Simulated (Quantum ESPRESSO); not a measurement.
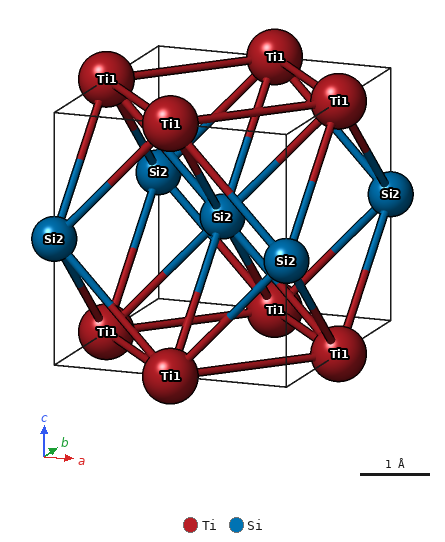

*The structure (ball-and-stick view of the cell 2 times as large as that of the calculation, set on its symmetry axes, seen slightly off an axis; atoms are numbered from 1 in the order of the input).*

# Electronic-structure run, with input and output: TiSi

The run: band-structure run of TiSi (2 atoms in the cell). Method and program: Kohn-Sham DFT of a periodic cell, PBE, spin-orbit coupling, PseudoDojo 0.4 FR PBE standard, no spin polarisation (Quantum ESPRESSO 7.5).

The structure derives from a Materials Project entry.

### Output
```
This program is part of the open-source Quantum ESPRESSO suite
     for quantum simulation of materials; please cite
         "P. Giannozzi et al., J. Phys.:Condens. Matter 21 395502 (2009);
         "P. Giannozzi et al., J. Phys.:Condens. Matter 29 465901 (2017);
         "P. Giannozzi et al., J. Chem. Phys. 152 154105 (2020);
          URL
     in publications or presentations arising from this work. More details at

     Message from routine setup:
     using ibrav=0 with symmetry is DISCOURAGED, use correct ibrav instead

     G-vector sticks info
     --------------------
     sticks:   dense  smooth     PW     G-vecs:    dense   smooth      PW
     Sum         743     743    227                20519    20519    3525

     Using Slab Decomposition

     bravais-lattice index     =            0
     lattice parameter (alat)  =       5.2719  a.u.
     unit-cell volume          =     197.4544 (a.u.)^3
     number of atoms/cell      =            2
     number of atomic types    =            2
     number of electrons       =        16.00
     number of Kohn-Sham states=           28
     kinetic-energy cutoff     =      84.0000  Ry
     charge density cutoff     =     336.0000  Ry
     scf convergence threshold =      4.0E-10
     mixing beta               =       0.5000
     number of iterations used =            8  plain     mixing
     Exchange-correlation= PBE
                           (   1   4   3   4   0   0   0)
     Non magnetic calculation with spin-orbit

     celldm(1)=   5.271907  celldm(2)=   0.000000  celldm(3)=   0.000000
     celldm(4)=   0.000000  celldm(5)=   0.000000  celldm(6)=   0.000000

     crystal axes: (cart. coord. in units of alat)
               a(1) = (   0.651013  -0.759067   0.000000 )
               a(2) = (   0.651013   0.759067   0.000000 )
               a(3) = (   0.000000   0.000000   1.363528 )

     reciprocal axes: (cart. coord. in units 2 pi/alat)
               b(1) = (  0.768034 -0.658704  0.000000 )
               b(2) = (  0.768034  0.658704 -0.000000 )
               b(3) = ( -0.000000  0.000000  0.733392 )

     PseudoPot. # 1 for Ti read from file:
     Ti.upf
     Pseudo is Norm-conserving + core correction, Zval = 12.0
     Generated using ONCVPSP code by D. R. Hamann
     Using radial grid of 1586 points, 10 beta functions with:
                l(1) =   0
                l(2) =   0
                l(3) =   1
                l(4) =   1
                l(5) =   1
                l(6) =   1
                l(7) =   2
                l(8) =   2
                l(9) =   2
               l(10) =   2

     PseudoPot. # 2 for Si read from file:
     Si.upf
     Pseudo is Norm-conserving + core correction, Zval =  4.0
     Generated using ONCVPSP code by D. R. Hamann
     Using radial grid of 1528 points, 10 beta functions with:
                l(1) =   0
                l(2) =   0
                l(3) =   1
                l(4) =   1
                l(5) =   1
                l(6) =   1
                l(7) =   2
                l(8) =   2
                l(9) =   2
               l(10) =   2

     atomic species   valence    mass     pseudopotential
     Ti               12.00    47.86700     Ti( 1.00)
     Si                4.00    28.08500     Si( 1.00)

      8 Sym. Ops., with inversion, found

   Cartesian axes

     site n.     atom                  positions (alat units)
         1        Ti     tau(   1) = (   0.6510128   0.0000000   0.0000000  )
         2        Si     tau(   2) = (   0.0000000   0.0000000   0.6817640  )

     number of k points=   124  Fermi-Dirac smearing, width (Ry)=  0.0037

     Number of k-points >= 100: set verbosity='high' to print them.

     Dense  grid:    20519 G-vectors     FFT dimensions: (  32,  32,  45)

     Initial potential from superposition of free atoms

     starting charge      15.9978, renormalised to      16.0000
     Starting wfcs are   28 randomized atomic wfcs

     Self-consistent Calculation

     iteration #  1     ecut=    84.00 Ry     beta= 0.50
     Davidson diagonalization with overlap
     ethr =  1.00E-02,  avg # of iterations =  4.1

     Threshold (ethr) on eigenvalues was too large:
     Diagonalizing with lowered threshold

     Davidson diagonalization with overlap
     ethr =  2.01E-04,  avg # of iterations =  3.2

     total energy              =    -127.23438672 Ry
     estimated scf accuracy    <       0.03603810 Ry

     iteration #  2     ecut=    84.00 Ry     beta= 0.50
     Davidson diagonalization with overlap
     ethr =  2.25E-04,  avg # of iterations =  2.1

     total energy              =    -127.23748636 Ry
     estimated scf accuracy    <       0.00477897 Ry

     iteration #  3     ecut=    84.00 Ry     beta= 0.50
     Davidson diagonalization with overlap
     ethr =  2.99E-05,  avg # of iterations =  3.1

     total energy              =    -127.23811230 Ry
     estimated scf accuracy    <       0.00354513 Ry

     iteration #  4     ecut=    84.00 Ry     beta= 0.50
     Davidson diagonalization with overlap
     ethr =  2.22E-05,  avg # of iterations =  1.5

     total energy              =    -127.23867559 Ry
     estimated scf accuracy    <       0.00017819 Ry

     iteration #  5     ecut=    84.00 Ry     beta= 0.50
     Davidson diagonalization with overlap
     ethr =  1.11E-06,  avg # of iterations =  2.7

     total energy              =    -127.23868630 Ry
     estimated scf accuracy    <       0.00000177 Ry

     iteration #  6     ecut=    84.00 Ry     beta= 0.50
     Davidson diagonalization with overlap
     ethr =  1.11E-08,  avg # of iterations =  3.5

     total energy              =    -127.23868702 Ry
     estimated scf accuracy    <       0.00000014 Ry

     iteration #  7     ecut=    84.00 Ry     beta= 0.50
     Davidson diagonalization with overlap
     ethr =  8.96E-10,  avg # of iterations =  2.1

     total energy              =    -127.23868705 Ry
     estimated scf accuracy    <          4.6E-09 Ry

     iteration #  8     ecut=    84.00 Ry     beta= 0.50
     Davidson diagonalization with overlap
     ethr =  2.89E-11,  avg # of iterations =  2.8

     total energy              =    -127.23868705 Ry
     estimated scf accuracy    <          4.5E-10 Ry

     iteration #  9     ecut=    84.00 Ry     beta= 0.50
     Davidson diagonalization with overlap
     ethr =  2.82E-12,  avg # of iterations =  2.2

     End of self-consistent calculation

     Number of k-points >= 100: set verbosity='high' to print the bands.

     the Fermi energy is    13.3551 ev

!    total energy              =    -127.23868705 Ry
     estimated scf accuracy    <          2.1E-11 Ry
     smearing contrib. (-TS)   =      -0.00064306 Ry
     internal energy E=F+TS    =    -127.23804399 Ry

     The total energy is F=E-TS. E is the sum of the following terms:
     one-electron contribution =     -46.41213021 Ry
     hartree contribution      =      29.97000675 Ry
     xc contribution           =     -20.72057884 Ry
     ewald contribution        =     -90.07534169 Ry

     convergence has been achieved in   9 iterations

     Forces acting on atoms (cartesian axes, Ry/au):

     atom    1 type  1   force =     0.00000000    0.00000000    0.00000000
     atom    2 type  2   force =     0.00000000    0.00000000    0.00000000

     Total force =     0.000000     Total SCF correction =     0.000000

     Computing stress (Cartesian axis) and pressure

          total   stress  (Ry/bohr**3)                   (kbar)     P=        1.18
  -0.00001588   0.00000000   0.00000000           -2.34        0.00        0.00
  -0.00000000   0.00000045   0.00000000           -0.00        0.07        0.00
   0.00000000   0.00000000   0.00003945            0.00        0.00        5.80

=------------------------------------------------------------------------------=
   JOB DONE.
=------------------------------------------------------------------------------=
```

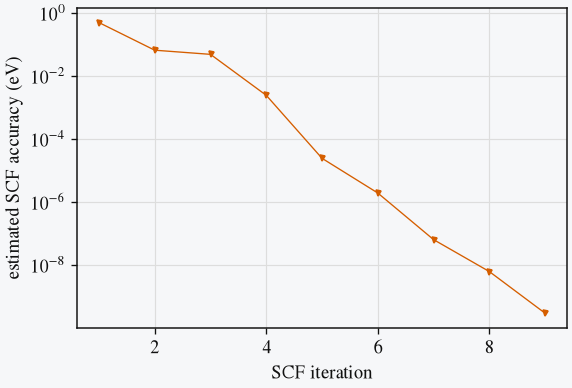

*Convergence of the self-consistent field: estimated SCF accuracy against the iteration.*

The field takes 9 iterations in all.

The run was set up as follows.

### Input
```
&CONTROL
  calculation = 'scf'
  prefix = 'pwscf'
  outdir = './tmp'
  pseudo_dir = './pseudo'
  tprnfor = .true.
  tstress = .true.
  disk_io = 'low'
/
&SYSTEM
  ibrav = 0
  nat = 2
  ntyp = 2
  ecutwfc = 84
  nbnd = 28
  occupations = 'smearing'
  smearing = 'fd'
  degauss = 0.00367493
  noncolin = .true.
  lspinorb = .true.
/
&ELECTRONS
  conv_thr = 4d-10
  electron_maxstep = 120
  mixing_beta = 0.5
/
ATOMIC_SPECIES
Ti    47.8670 Ti.upf
Si    28.0850 Si.upf
CELL_PARAMETERS angstrom
   1.8161780000   -2.1176240000    0.0000000000
   1.8161780000    2.1176240000    0.0000000000
   0.0000000000    0.0000000000    3.8039340000
ATOMIC_POSITIONS angstrom
Ti     1.8161780000    0.0000000000    0.0000000000
Si     0.0000000000    0.0000000000    1.9019670000
K_POINTS automatic
10 10 7 0 0 0
```

### File bands.in
```
&CONTROL
  calculation = 'bands'
  prefix = 'pwscf'
  outdir = './tmp'
  pseudo_dir = './pseudo'
  disk_io = 'low'
  verbosity = 'high'
/
&SYSTEM
  ibrav = 0
  nat = 2
  ntyp = 2
  ecutwfc = 84
  nbnd = 28
  occupations = 'smearing'
  smearing = 'fd'
  degauss = 0.00367493
  noncolin = .true.
  lspinorb = .true.
/
&ELECTRONS
  conv_thr = 1d-08
  electron_maxstep = 120
  mixing_beta = 0.5
  diago_full_acc = .true.
/
ATOMIC_SPECIES
Ti    47.8670 Ti.upf
Si    28.0850 Si.upf
CELL_PARAMETERS angstrom
   1.8161780000   -2.1176240000    0.0000000000
   1.8161780000    2.1176240000    0.0000000000
   0.0000000000    0.0000000000    3.8039340000
ATOMIC_POSITIONS angstrom
Ti     1.8161780000    0.0000000000    0.0000000000
Si     0.0000000000    0.0000000000    1.9019670000
K_POINTS crystal
60
 0.0000000000  0.0000000000  0.0000000000 1
 0.0619843472  0.0619843472  0.0000000000 1
 0.1239686944  0.1239686944  0.0000000000 1
 0.1859530416  0.1859530416  0.0000000000 1
 0.2479373888  0.2479373888  0.0000000000 1
 0.3099217360  0.3099217360  0.0000000000 1
 0.3719060831  0.3719060831  0.0000000000 1
 0.4338904303  0.4338904303  0.0000000000 1
 0.3254178228  0.4504178228  0.0000000000 1
 0.2169452152  0.4669452152  0.0000000000 1
 0.1084726076  0.4834726076  0.0000000000 1
 0.0000000000  0.5000000000  0.0000000000 1
 0.0000000000  0.5000000000  0.1666666667 1
 0.0000000000  0.5000000000  0.3333333333 1
 0.0000000000  0.5000000000  0.5000000000 1
 0.1084726076  0.4834726076  0.5000000000 1
 0.2169452152  0.4669452152  0.5000000000 1
 0.3254178228  0.4504178228  0.5000000000 1
 0.4338904303  0.4338904303  0.5000000000 1
 0.3796541265  0.3796541265  0.5000000000 1
 0.3254178228  0.3254178228  0.5000000000 1
 0.2711815190  0.2711815190  0.5000000000 1
 0.2169452152  0.2169452152  0.5000000000 1
 0.1627089114  0.1627089114  0.5000000000 1
 0.1084726076  0.1084726076  0.5000000000 1
 0.0542363038  0.0542363038  0.5000000000 1
 0.0000000000  0.0000000000  0.5000000000 1
 0.0000000000  0.0000000000  0.3750000000 1
 0.0000000000  0.0000000000  0.2500000000 1
 0.0000000000  0.0000000000  0.1250000000 1
 0.0000000000  0.0000000000  0.0000000000 1
-0.0625000000  0.0625000000  0.0000000000 1
-0.1250000000  0.1250000000  0.0000000000 1
-0.1875000000  0.1875000000  0.0000000000 1
-0.2500000000  0.2500000000  0.0000000000 1
-0.3125000000  0.3125000000  0.0000000000 1
-0.3750000000  0.3750000000  0.0000000000 1
-0.4375000000  0.4375000000  0.0000000000 1
-0.5000000000  0.5000000000  0.0000000000 1
-0.4338904303  0.5661095697  0.0000000000 1
-0.4338904303  0.5661095697  0.1250000000 1
-0.4338904303  0.5661095697  0.2500000000 1
-0.4338904303  0.5661095697  0.3750000000 1
-0.4338904303  0.5661095697  0.5000000000 1
-0.5000000000  0.5000000000  0.5000000000 1
-0.5000000000  0.5000000000  0.4000000000 1
-0.5000000000  0.5000000000  0.3000000000 1
-0.5000000000  0.5000000000  0.2000000000 1
-0.5000000000  0.5000000000  0.1000000000 1
-0.5000000000  0.5000000000  0.0000000000 1
 0.0000000000  0.0000000000  0.5000000000 1
-0.0555555556  0.0555555556  0.5000000000 1
-0.1111111111  0.1111111111  0.5000000000 1
-0.1666666667  0.1666666667  0.5000000000 1
-0.2222222222  0.2222222222  0.5000000000 1
-0.2777777778  0.2777777778  0.5000000000 1
-0.3333333333  0.3333333333  0.5000000000 1
-0.3888888889  0.3888888889  0.5000000000 1
-0.4444444444  0.4444444444  0.5000000000 1
-0.5000000000  0.5000000000  0.5000000000 1
```

Run as:
```bash
OMP_NUM_THREADS=1 pw.x -in pw.in > pw.out
OMP_NUM_THREADS=1 pw.x -in bands.in > bands.out
```

### Results in brief

| quantity | value |
| --- | --- |
| outcome | converged |
| space group (tolerance 0.01 Å) | Cmmm (65) |
| electrons treated | 16 |
| free energy | −1731.1705 eV |
| Fermi energy of the self-consistent step | 13.355 eV |
| gap on the k-point mesh | none (metallic) |
| pressure | 0.12 GPa |
| largest force (length of the vector) | under 0.001 eV/Å |
| hardware | 1 thread of Arm Neoverse V2, 24 GiB of memory available, shared host |
| wall time | 4.1 min |
| peak memory | 0.35 GiB |
